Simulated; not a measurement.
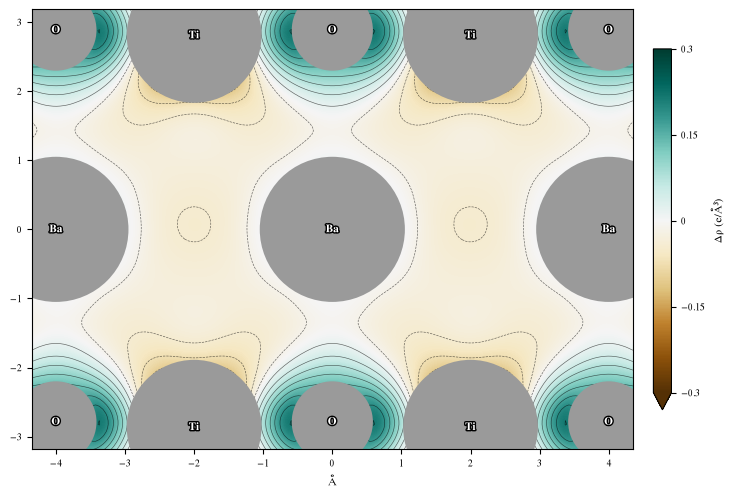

BaTiO$_{3}$. Density of the crystal less the sum of free-atom densities: a map on the (011̄) plane of the conventional cell, with grey discs over the atomic cores. Cores are masked to 1.0 Å (Ba), 1.0 Å (Ti) and 0.6 Å (O).

Space group P4mm; not relaxed (largest force 0.3 eV/Å); the calculation finds a residual pressure of about 2 GPa at this fixed cell.

The calculation used an electronic-structure code, DFT PBE, scalar-relativistic, plane waves, PAW.

Core electrons are frozen (PAW), so the fields are smoothed inside the atomic spheres.

**What does the deformation density say about the bonding?**

O–Ti (1.89 Å): Δρ is +0.13 e/Å³ at the midpoint (inside or at the edge of a masked core, so read it with care) (this contact isn't in the plane drawn). Ba–O (2.79 Å): Δρ is about zero at the midpoint, so little or no bond charge builds up halfway. Ba–Ti (3.45 Å): Δρ is −0.04 e/Å³ at the midpoint. Over the whole cell, outside the masked cores, the largest gain lies at the edge of the masked core of O, and the largest loss lies at the edge of the masked core of Ti. In all about 0.25 e an atom is rearranged against the free atoms. Bader charges: Ba +1.53, Ti +2.21 and O −1.25 e.

The run behind this (5 atoms in its input) took 33 s of wall time on 2 threads of Intel Xeon Platinum 8259CL (Skylake/Cascade Lake), with a peak memory of 0.47 GiB. The command was `dft run input.yaml --threads 2 --pin off --max-ram 4096MiB --backend cpu --events-out ev --progress --plain --runs-dir out`. The host was shared with other jobs. The program was a development build.
